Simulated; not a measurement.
**NbP$_{2}$: density, localisation and related maps**

```
CELL_PARAMETERS angstrom
8.89084 0.00000 0.01250
0.00000 3.28336 0.00000
-3.67410 0.00000 6.61512
ATOMIC_POSITIONS crystal
Nb 0.34041 0.50000 0.79964
Nb 0.84041 0.00000 0.79964
Nb 0.15959 0.00000 0.20036
Nb 0.65959 0.50000 0.20036
P 0.09688 0.50000 0.89980
P 0.59688 0.00000 0.89980
P 0.40312 0.00000 0.10020
P 0.90312 0.50000 0.10020
P 0.13391 0.00000 0.52597
P 0.63391 0.50000 0.52597
P 0.36609 0.50000 0.47403
P 0.86609 0.00000 0.47403
```

Space group C2/m; a cell that goes back to a database of computed crystals (as listed there, or changed since), not necessarily the ambient phase.

Level of theory: DFT r2SCAN, scalar-relativistic, plane waves, PAW.

Core electrons are frozen (PAW), and the valence fields are smoothed inside the atomic spheres.

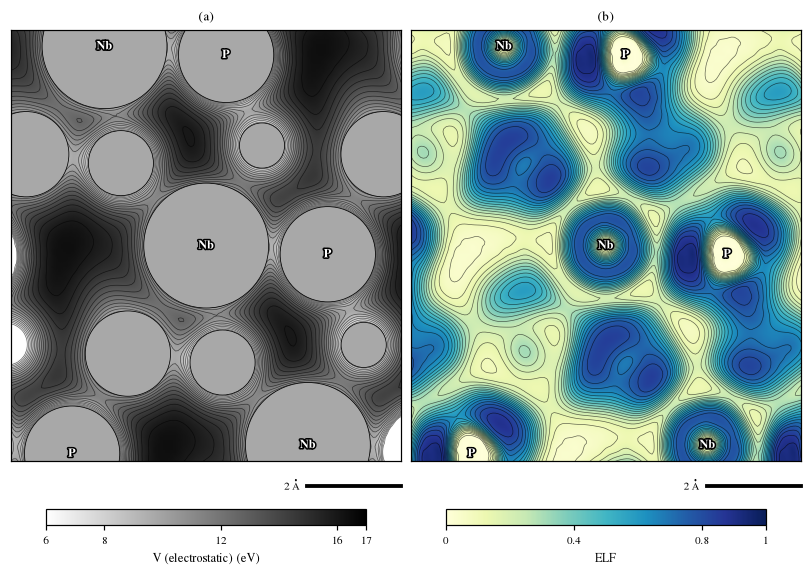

Figure 1. (a) electrostatic potential energy of an electron; (b) electron localisation function on the (110) plane of the conventional cell. Grey discs cover the atomic cores in the potential map.

Question: Read the bonding off the picture.

Answer: Atoms in the plane: Nb and P.
Atoms just off the plane (P, 0.7 Å away) can leave unmarked features too.
Nb–P (2.58 Å): the ELF peaks at about 0.95 in the valence shell of P, 0.7 Å from its nucleus, and is about 0.55 at the midpoint.
The features right at Nb lie inside the PAW spheres, where the map follows smoothed inner orbitals and isn't to be read closely.
Outside the cores the potential energy rises away from the atoms and is highest about 1.9 Å from the nearest atoms; its zero is arbitrary.

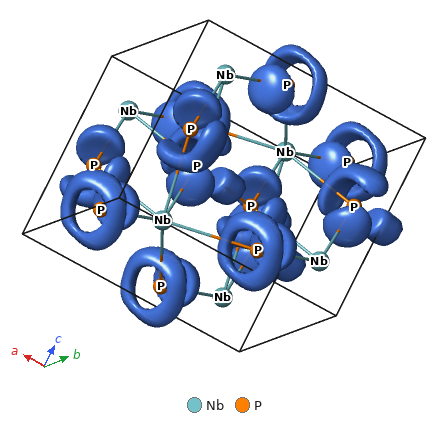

Figure 2. Isosurface of the ELF at 0.8 (blue), seen at an oblique angle. Core shells and regions of very low density are left out. Sticks mark near contacts.

Question: Describe the localisation domains.

Answer: The surface consists of two regions between bonded P–P atoms, eight lobes of the valence shell of P pointing towards Nb (polar bonds) and eight regions wrapped around P (the valence shell of each), counted in one cell of 12 atoms. Any copies at cell faces, edges or corners count once. Along the contacts the grid gives the following. P–P (2.22 Å): the ELF peaks at about 0.90 between the atoms.

Question: How much charge does the calculation move between the atoms?

Answer: Electrons move from Nb towards P. Bader charges: Nb +1.45 and P −0.90 to −0.55 e.

Question: Metal or insulator at this level of theory?

Answer: It is gapless in this calculation (a metal or semimetal).

Cost: the r2SCAN single point behind this (6 atoms in its input) took 2.9 min on one thread of AMD EPYC 9R45 (Zen 5), with a peak memory of 2.3 GiB. Command: `dft run input.yaml --threads 1 --pin off --max-ram 2560MiB --backend cpu --events-out ev --progress --plain --runs-dir out`. The host was shared with other jobs. The program was a development build.
